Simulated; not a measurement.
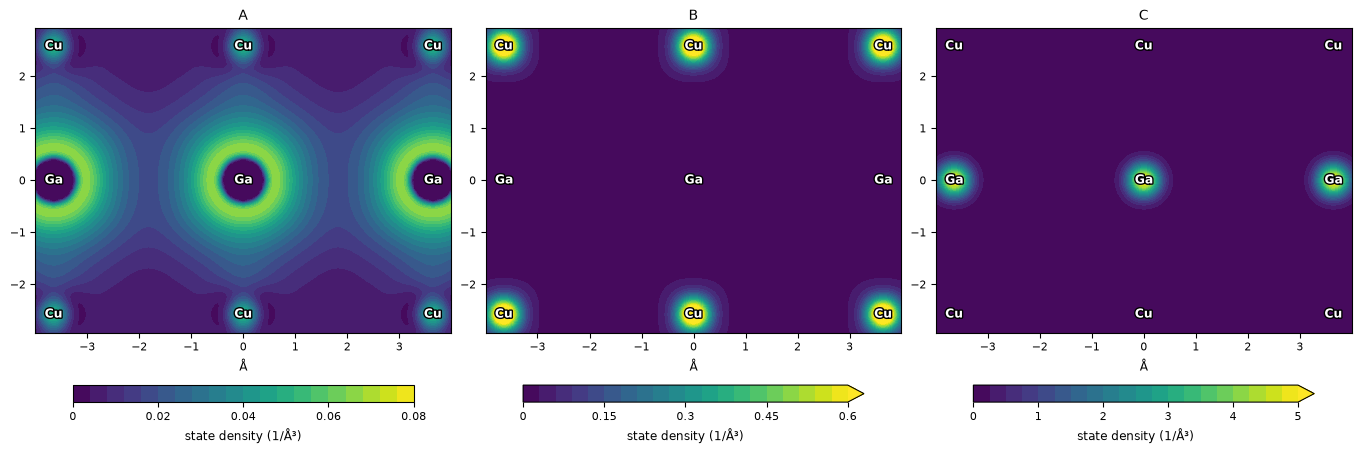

GaCu3: densities of the states in three energy windows, on the (110) plane of the conventional cell.

Space group Pm-3m. The cell comes from a database of computed structures, not from a measurement.

Computed with DFT PBEsol, scalar-relativistic, plane waves, PAW.

The plotted fields are those of the smooth pseudo-waves, so they aren't physical inside the PAW spheres.

**Match the panels to the energy ranges (zero at the Fermi level): −15.03 to −14.85 eV, −11.3 to −7.5 eV and −7.5 to −3.8 eV.**

Panel A: −11.3 to −7.5 eV, the lower third of the occupied valence band, mainly Ga 4s (40 %), Cu 4s (35 %) and Ga 4p (15 %).
Panel B: −7.5 to −3.8 eV, the middle third of the occupied valence band, mainly Cu 3d (80 %) and Ga 4p (10 %).
Panel C: −15.03 to −14.85 eV, a separate group of bands (semicore or deep states), mainly Ga 3d (over 95 %).
The characters are Löwdin shares on a minimal set of atomic orbitals. At the bottom of an sp band the diffuse p orbitals of such a set take a share of s-like charge between the atoms, so the p share there is overstated.

Timing: of two timed runs behind this (inputs of 4 atoms), the shorter needed 14 s of wall time and the longer 52 s, on one thread of Arm Neoverse N1. Launch command: `dft run input.yaml --threads 1 --pin off --max-ram 2560MiB --backend cpu --events-out ev --progress --plain --runs-dir out`. The hosts were shared, and the program was a development build.
